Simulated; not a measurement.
TiSi2: space group Cmcm (No. 63), a = 3.548 Å, b = 13.561 Å, c = 3.579 Å, α = 90.00°, β = 90.00°, γ = 90.00°. Origin: coordinates from a relaxation with DFT PBE, scalar-relativistic, plane waves, PAW. Forms under 0.4 % of the area are left out.

> What shape follows from the Bravais–Friedel–Donnay–Harker rule?

The forms computed, by share of the surface:

```csv
form,faces,d (Å),share of area (%)
{020},2,6.780,44.5
{110},4,3.432,25.9
{021},4,3.165,24.6
{111},8,2.477,5.0
```

The crystal is plate-like. Widths along a, b and c stand as 1.00 : 0.49 : 1.19.

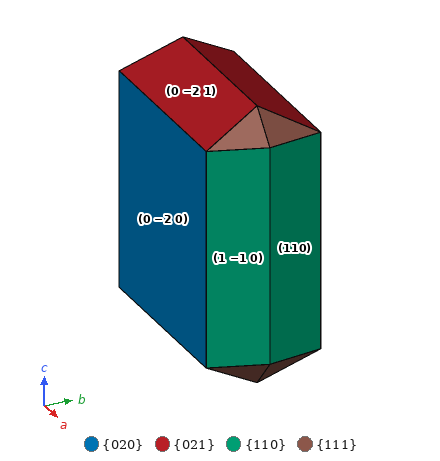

The computed shape, faces indexed. The rule is geometric and ignores bonding and growth conditions.

A run of the PBE cell relaxation behind this (6 atoms in its input) took 2.4 min of wall time on one thread of Arm Neoverse V1. The host was shared with other jobs. The program was a development build.
